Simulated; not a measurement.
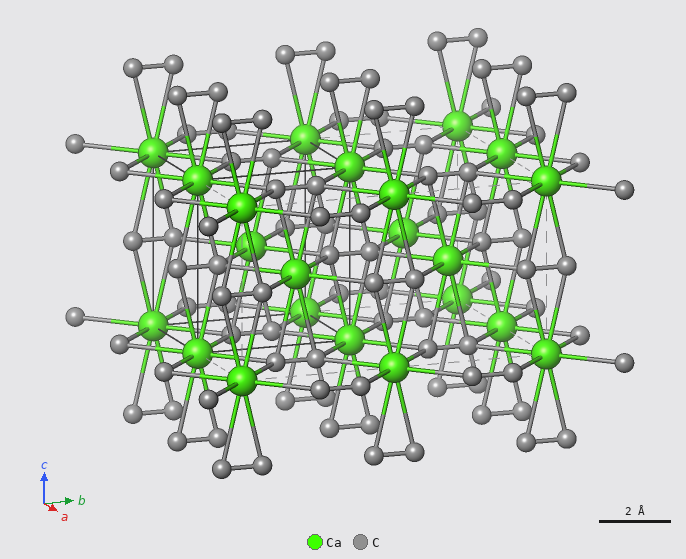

Ball-and-stick representation of a periodic structure, projected slightly off an axis. The picture spans 2×2×1 cells, one conventional unit cell being drawn with solid lines. Some neighbours outside the box are added.

Summary of the structure:

The solid is CaC₂. The symmetry is that of Immm (No. 71), on a body-centred orthorhombic lattice. It has 6 atoms to the cell (2 Ca, 4 C). Around each Ca lie eight C at about 2.5 to 2.6 Å. Around each C lie four Ca and one C (about 2.5 to 2.6 Å to Ca, 1.2 Å to C). The bonds build a three-dimensional framework.

Provenance: a structure listed in the Materials Project. The cell was then strained or its atoms displaced on purpose. It went into a calculation with the program.

At this level of theory the run's own cell isn't at rest (compressed, at 13 GPa), so its distances can differ from those at equilibrium, the more so the softer the solid.

Time and hardware: the r2SCAN single point behind this (3 atoms in its input) took 2.9 s on 4 threads of Arm Neoverse V1, with a peak memory of 0.47 GiB. The host was shared, and the program was a development build.
